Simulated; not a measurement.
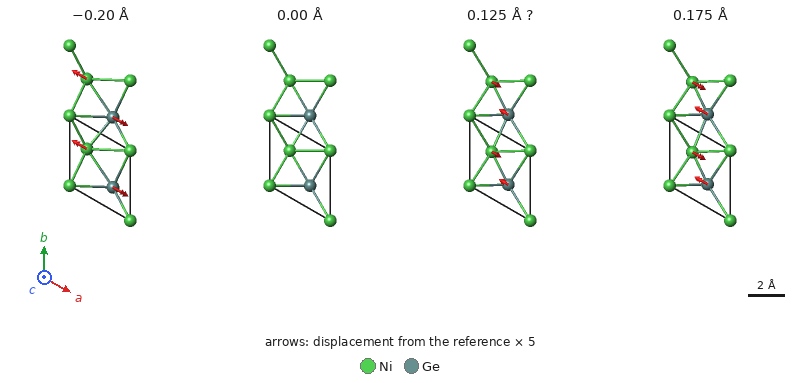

Energy scan for a crystal of Ni2Ge (P6_3/mmc), in which a normal mode at the zone centre (one arbitrary combination within a set of 2 degenerate modes) is frozen in with the cell fixed, the amplitude being the largest displacement of an atom. Style: ball-and-stick. Shown: the cell of the calculation, repeated 1 × 2 × 2 with one cell outlined, along the c axis. Red arrows: displacements from the reference.

Computed with an electronic-structure code, DFT PBEsol, scalar-relativistic, plane waves, PAW. Set-up: plane-wave cutoff 420 eV; k-point mesh 12 × 12 × 10; occupations gaussian; smearing width 0.15 eV; no spin polarisation. Energies (free energies at the smearing named) are counted from the relaxed crystal.

```csv
largest displacement (Å),energy change (meV/cell)
−0.200,1648
−0.100,377
0.000,0
0.050,92
0.125,?
0.150,881
0.175,1228
```

**Fill in the missing row.**

A straight line between the two neighbours gives 684 meV/cell. A cubic through the four nearest rows (0.000, 0.050, 0.150, 0.175) gives, with Lagrange weights, (−0.0714)(0) + (0.2500)(92) + (1.2500)(881) + (−0.4286)(1228) = 598 meV/cell. The calculation gives 599 meV/cell, so the cubic is 1 meV/cell too low and the straight line 85 meV/cell too high, as the curve bends upwards here.

The whole profile:

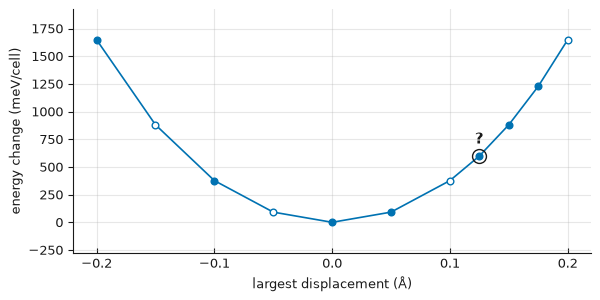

Limits of the set-up: an element that often carries a moment was run without spin polarisation.

Wall times, where recorded: PBEsol single point (7 runs, 6 atoms), 27 to 71 s each on 1 to 2 threads; PBEsol phonon run, 7.4 min on 2 threads. They ran on Arm Neoverse V1 or Intel Xeon Platinum 8375C (Ice Lake). The times give a sense of scale, and aren't a controlled comparison. The hosts were shared, so the times are rough. The program was a development build.
